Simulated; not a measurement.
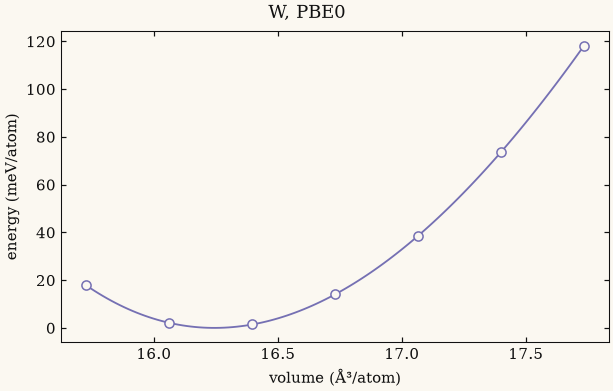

The plot gives the computed energy against volume for W, space group Fm-3m (No. 225).

The given structure:
```
W
1.0
     0.00000    2.03000    2.03000
     2.03000    0.00000    2.03000
     2.03000    2.03000    0.00000
W
1
Direct
  0.00000 0.00000 0.00000
```

How it was computed, with an electronic-structure code: plane-wave DFT, no spin polarisation; energies at scaled volumes of the given cell, shape and fractions fixed, counted from the fit's minimum, third-order Birch-Murnaghan fit. Level: PBE0.

| setting | value |
| --- | --- |
| k mesh | 6×6×6 |
| occupations | Fermi–Dirac |
| smearing width | 0.05 eV |
| potentials | built-in PAW |
| wave cutoff | 420 eV |
| density cutoff | 1680 eV |

This calculation gives: equilibrium volume 16.24 Å³/atom and bulk modulus 326 GPa.

Now the level changes from PBE0 to r2SCAN. The second calculation uses wave cutoff 500.0 eV and k mesh 11×11×11. Predict the effect.

The equilibrium volume falls from 16.24 to 16.18 Å³/atom (−0.4 %) and the bulk modulus falls from 326 to 304 GPa (−6.7 %).

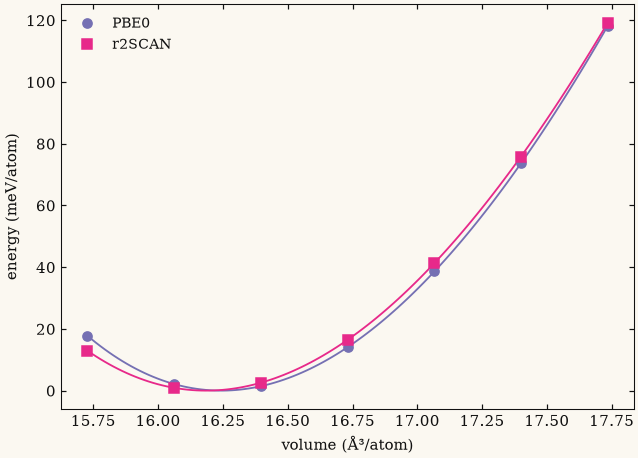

The two results together.

For PBE0, limits of the calculation: coarse k mesh.

V0 and the bulk modulus come from third-order Birch–Murnaghan fits.

Wall-clock times: r2SCAN single point (7 runs), 0.88 to 1.1 s each; PBE0 single point (7 runs), 6 to 7.4 s each; r2SCAN equation of state, 6.8 s; PBE0 equation of state, 46 s. They ran on 2 threads of AMD EPYC 7R43 (Zen 3). The times give a sense of scale, and aren't a controlled comparison. The hosts were shared with other jobs. The program was a development build.
